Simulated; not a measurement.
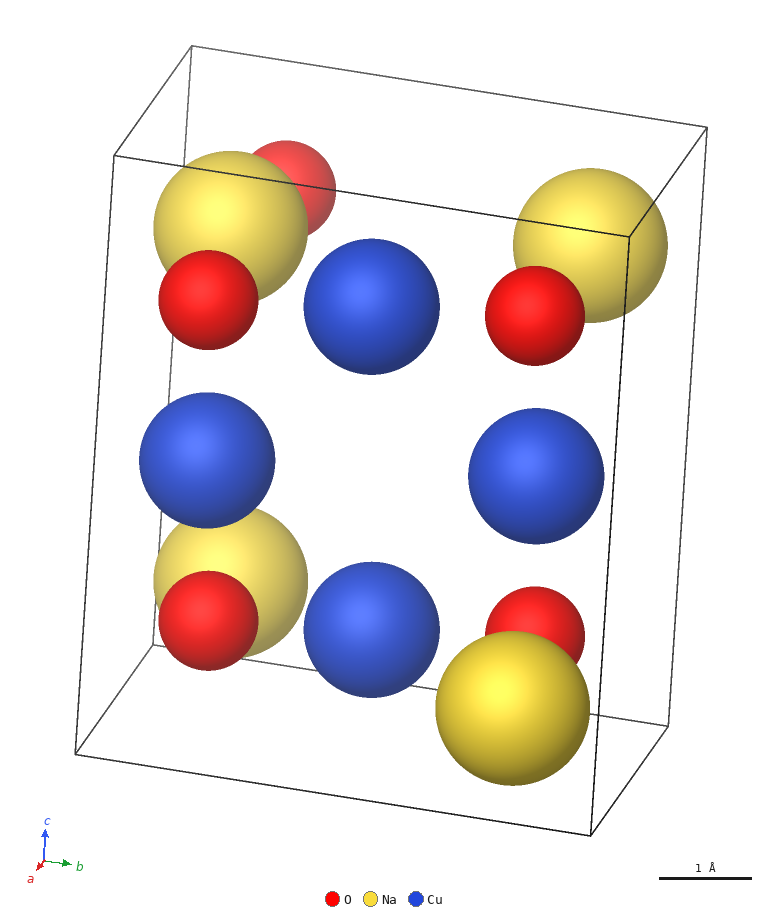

The figure gives a spheres-only picture of the atoms, viewed slightly off an axis. The wireframe shows the simulation cell.

The calculation: DFT, PAW plane waves, PBEsol, with 420 eV cutoff, Brillouin-zone sampling on a 5×5×5 mesh, Fermi-Dirac smearing of 0.1 eV, no spin polarisation.

### What are the atomic charges by Bader's partition?

Na +0.84 e; Cu +0.37 e; O -1.21 e.

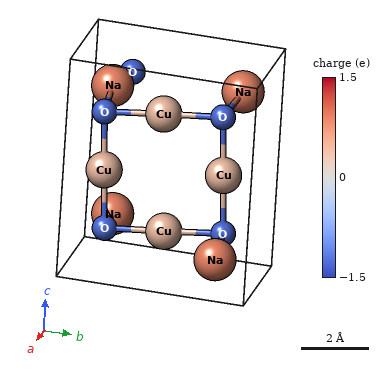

The atoms coloured by those charges.

It derives from a structure as deposited in the Crystallography Open Database, scaled to 97.5 % of the listed volume. The structure drawn was relaxed with the program, DFT, PAW plane waves, PBEsol.

Timing: the run behind this (12 atoms in its input) took 1.7 min (wall time) on 2 threads (processor not recorded). The program was a development build.
